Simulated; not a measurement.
Convergence test: the plane-wave cutoff (density cutoff scaled with it) is varied and all else is held.
SnAu₅ (R32, 6 atoms in the cell); DFT PBEsol, scalar-relativistic, plane waves, PAW; 12×12×12 k-mesh, Gaussian smearing of 0.1 eV.
ΔE is the free energy less its value at the largest setting, 850 eV.
Dashed lines or grey bands mark the tolerance: 1 meV/atom and 0.1 GPa.
On logarithmic panels, open markers lie below the reference value and filled ones above.
The pressure holds the program's Pulay correction for the finite basis; without it, low cutoffs would be much further off.
Values: 150 eV, 200 eV, 250 eV, 300 eV, 350 eV, 380 eV, 420 eV, 460 eV, 520 eV, 600 eV, 700 eV and 850 eV.

> How do the results converge (to 1 meV/atom and 0.1 GPa)?

The free energy is within 1 meV/atom of the largest setting's value from 460 eV on. It is off by 49000 meV/atom at 150 eV, 100 meV/atom at 300 eV and 1.3 meV/atom at 420 eV (always above it). The pressure is within 0.1 GPa of the largest setting's value from 350 eV on. It is off by 60 GPa at 150 eV, 2 GPa at 250 eV and 0.14 GPa at 300 eV. The smaller bases give higher energies, which fall towards the limit as the basis grows.

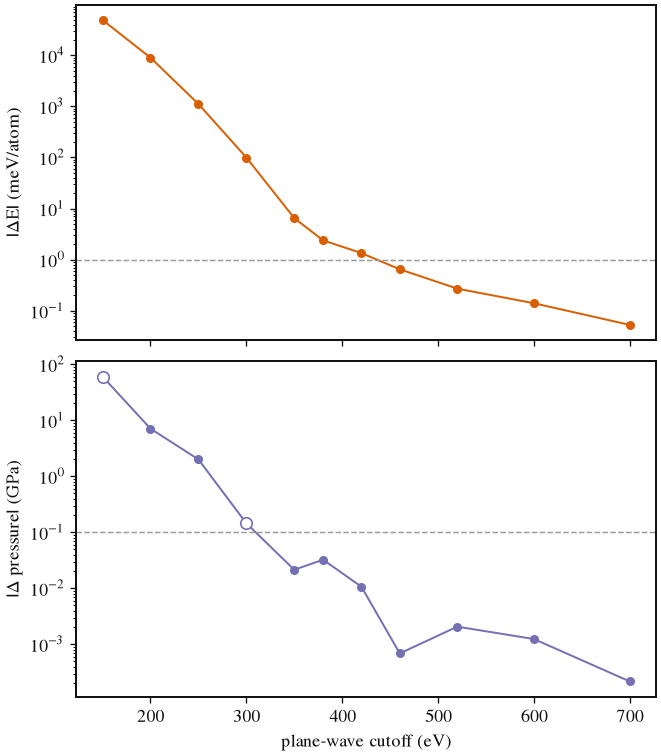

Cost: 12 timed runs behind this (PBEsol single point; inputs of 6 atoms) needed 32 s to 4.1 min of wall time each (median 95 s), on one thread of AMD EPYC 7R43 (Zen 3) or Intel Xeon at 2.7 GHz. Launch command: `dft run input.yaml --threads 1 --pin off --max-ram 2560MiB --backend cpu --events-out ev --progress --plain --runs-dir out`. The hosts were shared with other jobs. The program was a development build.
